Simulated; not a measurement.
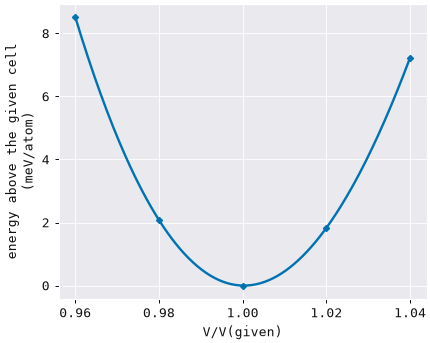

The picture above shows the energy above the given cell against V/V(given).

Computed with an electronic-structure code: plane-wave density functional theory, PAW datasets, Gaussian smearing 0.05 eV: equation of state, the given zero-pressure cell scaled in volume with shape and atoms relaxed (as far as symmetry leaves them free). Level: PBE with D4, no spin polarisation. The state reached is without moments.

For which of these solids was it computed?
A. InSe, C2/m (No. 12), 25.9 Å³/atom
B. AgB₂, P6/mmm (No. 191), 10.3 Å³/atom
C. HfB₂, P6/mmm (No. 191), 9.7 Å³/atom

B, AgB₂: energy above the given cell from 0.00 meV/atom to 8.52 meV/atom. The others give: HfB₂, energy above the given cell from 0.00 meV/atom to 13.46 meV/atom; InSe, energy above the given cell from 0.00 meV/atom to 3.25 meV/atom.

For HfB₂, limits of the calculation: no spin-orbit coupling, which matters for these elements.

For InSe, limits of the calculation: no spin-orbit coupling, which matters for these elements.

Time and hardware: 15 of the runs behind this (inputs of 3 to 4 atoms) took 2.5 to 36 s of wall time each (median 3.2 s), on 4 threads of Arm Neoverse V1 or Arm Neoverse V2. The hosts were shared with other jobs. The program was a development build.
